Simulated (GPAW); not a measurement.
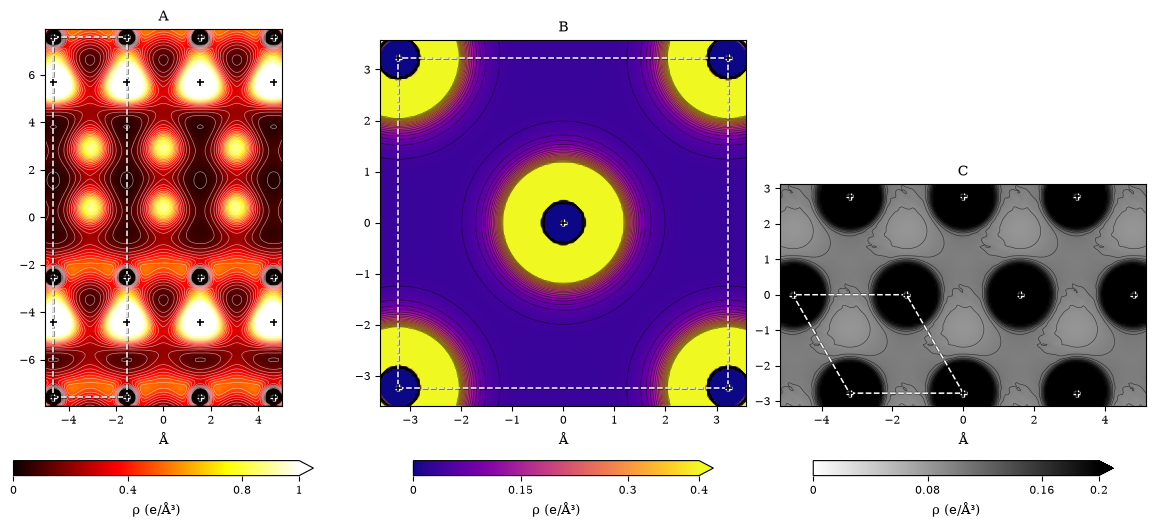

The valence pseudo-density of 3 systems, each on a plane through atoms (crosses mark nuclei in the plane).

The calculation used Kohn-Sham DFT of a periodic cell, PBE, GPAW PAW data sets (gpaw-data 1.2.1) (GPAW 26.7.0).

System 1: SiC, the (100) plane of the conventional cell. Space group P6₃mc.

```xyz
12
Lattice="3.0950 0.0000 0.0000 -1.5475 2.6803 0.0000 0.0000 0.0000 15.1700" Properties=species:S:1:pos:R:3 pbc="T T T"
Si    1.5475    0.8934    6.9524
Si    0.0000    1.7869   14.5374
Si    1.5475    0.8934   12.0101
Si    0.0000    1.7869    4.4251
Si    0.0000    0.0000    9.4812
Si    0.0000    0.0000    1.8962
C     1.5475    0.8934    5.0562
C     0.0000    1.7869   12.6412
C     1.5475    0.8934   10.1138
C     0.0000    1.7869    2.5288
C     0.0000    0.0000    7.5850
C     0.0000    0.0000    0.0000
```

System 2: Ba, the (100) plane of the conventional cell. Space group Fm-3m; a cell that goes back to a database of computed crystals (as listed there, or changed since), not necessarily the ambient phase.

```yaml
crystal:
  lattice:
    - [6.46533, 0.00000, 0.00000]
    - [0.00000, 6.46533, 0.00000]
    - [0.00000, 0.00000, 6.46533]
  atoms:
    - { symbol: Ba, position: [0.00000, 0.00000, 0.00000] }
    - { symbol: Ba, position: [0.50000, 0.50000, 0.00000] }
    - { symbol: Ba, position: [0.50000, 0.00000, 0.50000] }
    - { symbol: Ba, position: [0.00000, 0.50000, 0.50000] }
```

System 3: Mg, the (001) plane of the conventional cell. Space group P6₃/mmc.

```cif
data_structure
_symmetry_space_group_name_H-M 'P 1'
_symmetry_Int_Tables_number 1
_cell_length_a 3.2093
_cell_length_b 3.2093
_cell_length_c 5.2103
_cell_angle_alpha 90.000
_cell_angle_beta 90.000
_cell_angle_gamma 120.000
_cell_volume 46.47
loop_
_atom_site_label
_atom_site_type_symbol
_atom_site_fract_x
_atom_site_fract_y
_atom_site_fract_z
_atom_site_occupancy
Mg1 Mg 0.66667 0.33333 0.75000 1
Mg2 Mg 0.33333 0.66667 0.25000 1
```

Which map belongs to which system?

Panel A is system 1, SiC: the plane holds Si and C. Si–C (1.90 Å): ρ at the midpoint is about 0.88 e/Å³. Panel B is system 2, Ba: the plane holds Ba. Ba–Ba (4.57 Å): ρ is about 0.04 e/Å³ halfway. Panel C is system 3, Mg: the plane holds Mg. Mg–Mg (3.21 Å): ρ at the midpoint is about 0.1 e/Å³.

Timing: 3 timed runs behind this took 22 s to 3.2 min of wall time each, on one thread of various AMD EPYC, Arm Neoverse and Intel Xeon processors. The hosts were shared with other jobs.
